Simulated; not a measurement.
## CsBe2BO3F2: an electron-density study

Space group R32; the calculation finds a residual pressure of about −3 GPa at this fixed cell.

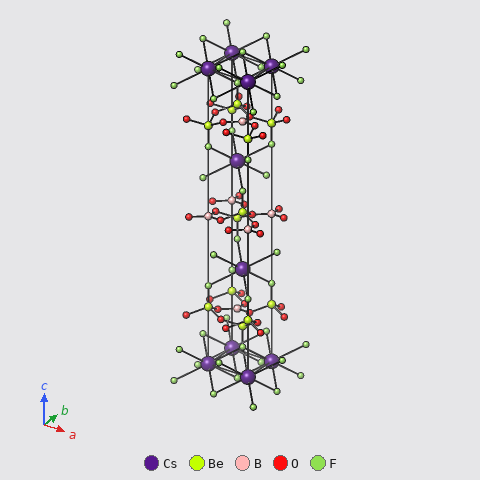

The conventional cell.

Input file:

```
crystal:
  lattice:
    - [-2.22875, 3.8603082374, 0.0]
    - [-4.4575, 0.0, 0.0]
    - [-2.22875, 1.2867694125, 7.1033333333]
  atoms:
    - { symbol: Cs, position: [0.0, 0.0, 0.0] }
    - { symbol: Be, position: [0.807266667, 0.807266667, 0.5782] }
    - { symbol: Be, position: [0.192733333, 0.192733333, 0.4218] }
    - { symbol: B, position: [0.5, 0.5, 0.5] }
    - { symbol: O, position: [0.1929, 0.8071, 0.5] }
    - { symbol: O, position: [0.5, 0.1929, 0.5] }
    - { symbol: O, position: [0.8071, 0.5, 0.5] }
    - { symbol: F, position: [0.735676667, 0.735676667, 0.79297] }
    - { symbol: F, position: [0.264323333, 0.264323333, 0.20703] }
basis:
  ecutwfc: 420
  fft_grid_basis: typed
kpoints:
  mp_grid: { grid: [9, 9, 8] }
hamiltonian:
  xc: lda
  pseudopotentials: { kind: paw }
scf:
  occupations: { method: gaussian, width: 0.05 }
output:
  forces: true
  stress: true
  eigenvalues: true
  bader: true
  write_density: true
  volumetric_format: npy
  elf: true
```

Command:

```sh
dft run input.yaml --threads 2 --pin off --max-ram 4096MiB --backend cpu --events-out ev --progress --plain --runs-dir out
```

The picture shows the conventional cell (a = 4.46 Å, b = 4.46 Å, c = 21.31 Å, α = 90.00°, β = 90.00°, γ = 120.00°).

Computed with DFT LDA, scalar-relativistic, plane waves, PAW.

Core electrons are frozen (PAW), so the maps are meaningful between the atoms, not at the nuclei.

### 1. Bonding charge

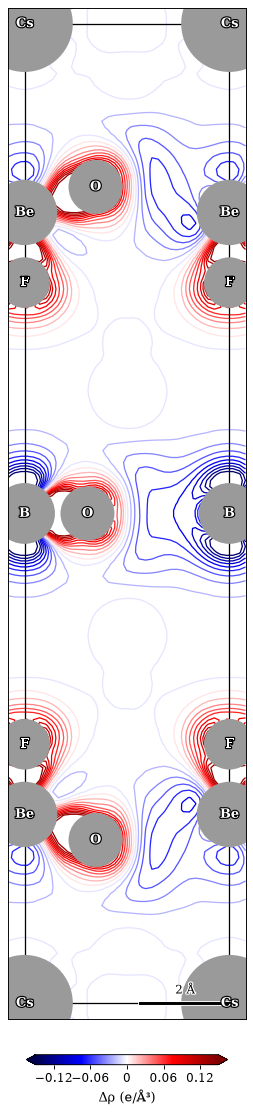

*Bonding charge density, ρ(crystal) − Σ ρ(neutral atoms): a map on the (010) plane of the conventional cell, with grey discs over the atomic cores. Cores are masked to 1.0 Å (Cs), 0.7 Å (Be), 0.7 Å (B), 0.6 Å (O) and 0.6 Å (F).*

> Read the map: where is density gained and where lost?

B–O (1.37 Å): Δρ is +0.53 e/Å³ at the midpoint (inside or at the edge of a masked core, so read it with care).
- Be–F (1.53 Å): Δρ is +0.26 e/Å³ at the midpoint, with a peak of 0.29 e/Å³ 0.6 Å from F: bond charge of a polar bond.
- Be–O (1.64 Å): Δρ is +0.22 e/Å³ at the midpoint (close to a masked core, so read it with care).
- Cs–F (2.96 Å): Δρ is about zero at the midpoint, so little or no bond charge builds up halfway (this contact isn't in the plane drawn).
- Over the whole cell, outside the masked cores, the largest gain lies in the shortest B–O contact, between the masked cores, and the largest loss lies at the edge of the masked core of B.
- The rearranged charge, half the integral of |Δρ|, is about 0.22 e an atom.
- Bader charges: Cs +0.92, Be +1.73, B +2.33, O −1.64 and F −0.89 e.

### 2. Change of volume

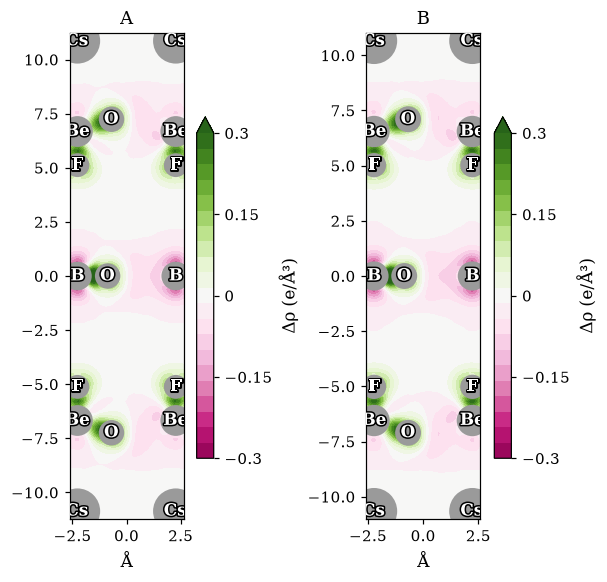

CsBe2BO3F2: deformation density on the (100) plane of the conventional cell at two volumes, with the same fractional coordinates and one colour scale. Grey discs cover the cores. Panel A has 106 % of the volume of panel B.

> What changes between the database cell and the scaled one?

The pressure is −2.9 GPa in B and −7.9 GPa in A.
- Bader charges in B: Cs +0.92, Be +1.73, B +2.33, O −1.64 and F −0.89 e; in A: Cs +0.92, Be +1.74, B +2.32, O −1.64 and F −0.89 e.
- The rearranged charge is 0.22 e an atom in B and 0.22 e in A.
- The scaled cell isn't relaxed: forces reach 0.5 eV/Å.

### 3. Holes and electrons

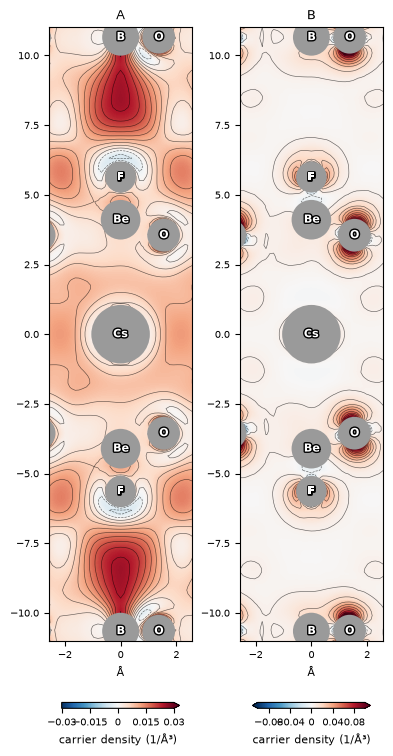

CsBe2BO3F2, doped once with holes and once with electrons (0.5 e in the calculation's cell of 9 atoms, uniform background, atoms fixed). Each panel shows the carrier's density (positive where it sits) on the (100) plane of the conventional cell; grey discs cover the cores. Cores are masked to 1.0 Å (Cs), 0.7 Å (Be), 0.7 Å (B), 0.6 Å (O) and 0.6 Å (F).

> Tell the hole from the electron.

A is the electron: outside the cores it is densest 2.1 Å from a boron nucleus and 2.5 Å from a fluorine one; it divides as Cs about 45 %, O about 30 %, F about 25 %, Be little and B little. B is the hole: outside the cores it is densest at the edge of the masked core of O; it divides as O about 55 %, F about 30 %, Cs about 10 %, Be little and B little. Shares are sums over atomic cells sized by the Bader volumes, which fill 30 % (Cs), under 10 % (Be), under 10 % (B), 40 % (O) and 30 % (F) of the cell, so only an excess over these marks a preference; they are shares of the net change, screening included, and the band-edge orbitals themselves can be more concentrated.

### 4. Putting it together

The two pressures give a mean stiffness −ΔP/Δln V of about 85 GPa over this range, with the atoms held at their fractional positions.

Run times: 2.6 min (base cell), 2.6 min (scaled cell), 2.7 min (electron) and 2.3 min (hole), on 2 threads of Arm Neoverse N1, on a shared host.
